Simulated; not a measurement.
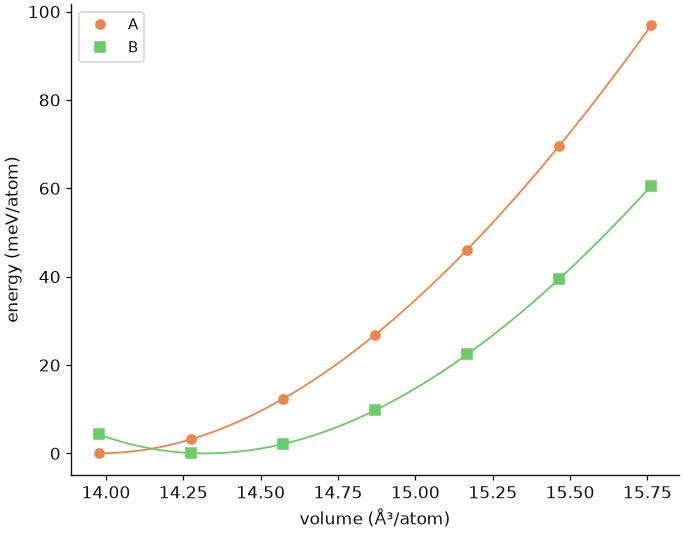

The figure compares two calculations of the energy against volume, each curve from its own zero. The first is for TiS, space group P-6m2 (No. 187).

The cell holds 2 atoms.

How it was computed, with an electronic-structure code: all-electron LAPW DFT, no spin polarisation; energies at scaled volumes of the given cell, shape and fractions fixed, counted from the fit's minimum, third-order Birch-Murnaghan fit. Level: LDA.

| setting | value |
| --- | --- |
| k mesh | 9×9×8 |
| occupations | Fermi–Dirac |
| smearing width | 0.05 eV |
| potentials | all electron LAPW, scalar relativistic |
| program settings | basis error eV/atom 0.001 |

In the second, the level changes from LDA to PBEsol.

Which of A and B is the second calculation, and what did the change do?

B. The equilibrium volume rises from 13.98 to 14.32 Å³/atom (+2.4 %) and the bulk modulus falls from 170 to 159 GPa (−6.5 %).

For LDA, limits of the calculation: the fit and the printed pressures may not fully agree, or the minimum may lie near the end of the range; the atomic fractions, and in a volume scan the shape, are frozen while scaling, which makes layered, chain and framework solids too stiff.

For PBEsol, limits of the calculation: the atomic fractions, and in a volume scan the shape, are frozen while scaling, which makes layered, chain and framework solids too stiff.

V0 and the bulk modulus come from third-order Birch–Murnaghan fits.

Wall-clock times with 2 atoms in the input: LDA equation of state, 1.7 min; PBEsol equation of state, 1.7 min. They ran on one thread of Arm Neoverse V1. This isn't a like-for-like benchmark. The hosts were shared, so the times are rough. The program was a development build.
